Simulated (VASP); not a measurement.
This input was run:

POSCAR:
```
GaSe
1.0
    3.7420000000      0.0000000000      0.0000000000
   -1.8710000000      3.2406670600      0.0000000000
    0.0000000000      0.0000000000     15.9190000000
Ga Se
4 4
Direct
    0.3333333300      0.6666666700      0.1770000000
    0.6666666700      0.3333333300      0.6770000000
    0.3333333300      0.6666666700      0.3230000000
    0.6666666700      0.3333333300      0.8230000000
    0.3333333300      0.6666666700      0.6000000000
    0.6666666700      0.3333333300      0.1000000000
    0.3333333300      0.6666666700      0.9000000000
    0.6666666700      0.3333333300      0.4000000000
```

INCAR.step1:
```
  PREC = Accurate
  ENCUT = 520
  EDIFF = 1E-6
  ISMEAR = 0
  SIGMA = 0.02
  LREAL = F
  LASPH = T
  NELM = 80
  ALGO = Normal
  ISIF = 2
  LWAVE = F
  LCHARG = T
  GGA = PE
```

KPOINTS.step1:
```
Automatic mesh
0
Gamma
  9 9 2
```

INCAR.step2:
```
  PREC = Accurate
  ENCUT = 520
  EDIFF = 1E-6
  ISMEAR = 0
  SIGMA = 0.05
  LREAL = F
  LASPH = T
  NELM = 80
  ALGO = Normal
  ISIF = 2
  LWAVE = F
  LCHARG = F
  GGA = PE
  ICHARG = 11
```

KPOINTS.step2:
```
path GMKGALHA,LM,KH
20
line-mode
reciprocal
 0.0000000000  0.0000000000  0.0000000000  G
 0.5000000000  0.0000000000  0.0000000000  M

 0.5000000000  0.0000000000  0.0000000000  M
 0.3333333333  0.3333333333  0.0000000000  K

 0.3333333333  0.3333333333  0.0000000000  K
 0.0000000000  0.0000000000  0.0000000000  G

 0.0000000000  0.0000000000  0.0000000000  G
 0.0000000000  0.0000000000  0.5000000000  A

 0.0000000000  0.0000000000  0.5000000000  A
 0.5000000000  0.0000000000  0.5000000000  L

 0.5000000000  0.0000000000  0.5000000000  L
 0.3333333333  0.3333333333  0.5000000000  H

 0.3333333333  0.3333333333  0.5000000000  H
 0.0000000000  0.0000000000  0.5000000000  A

 0.5000000000  0.0000000000  0.5000000000  L
 0.5000000000  0.0000000000  0.0000000000  M

 0.3333333333  0.3333333333  0.0000000000  K
 0.3333333333  0.3333333333  0.5000000000  H
```

System: GaSe, space group P6_3/mmc, 8 atoms in the cell.

VASP 6.6.1; PBE, VASP PAW PBE potentials, release 64 (Ga_d, Se), no spin polarisation, no spin-orbit coupling, 9×9×2 k mesh, 520 eV cutoff, Gaussian smearing of 0.02 eV.

What does the calculation give for the electronic structure? The path is Γ–M–K–Γ–A–L–H–A|L–M|K–H.

The material is gapped. The gap along this path is 1.20 eV and direct: both edges lie at Γ. At M the lowest conduction band lies only 0.04 eV higher. The top valence level at Γ is a single band, not degenerate (spin aside). The top valence band spans 2.2 eV and the lowest conduction band 1.5 eV. The direct gaps are 3.50 eV at K, 1.20 eV at Γ and 2.70 eV at A.

Spin-orbit coupling is left out, which matters for Se. LDA, GGA and most meta-GGA functionals understate gaps. The cell was derived from a database entry in an earlier step, so it needn't be the measured one.

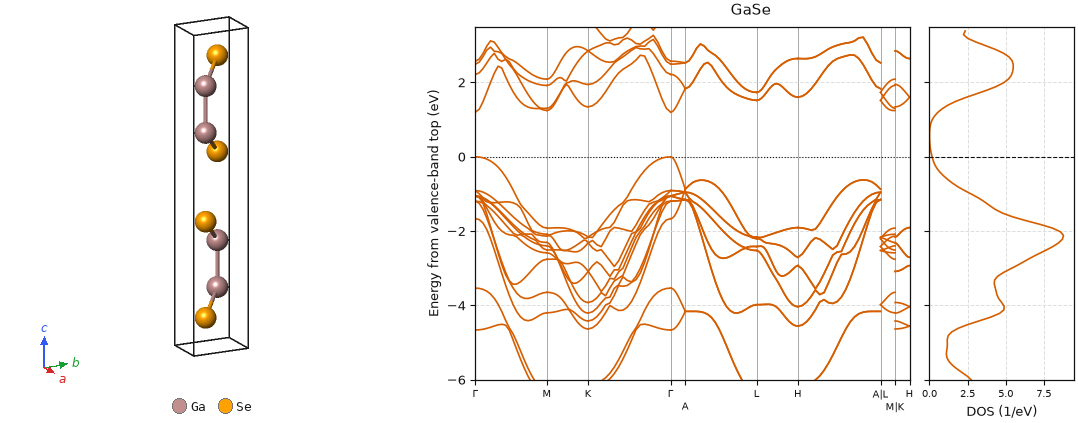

Band structure and density of states, beside the structure. Energies are counted from the top of the valence band. The DOS curve is built from the levels of the k mesh with Gaussians 0.55 eV wide, which also blur the band edges; ripples of that width can come from the mesh.

The PBE band structure behind this (8 atoms in its input) took 16 min of wall time on one MPI rank of Intel Xeon Platinum 8375C (Ice Lake). Command: `mpirun -np 1 vasp_std > vasp.out`. The host was shared with other jobs, which can slow a run.
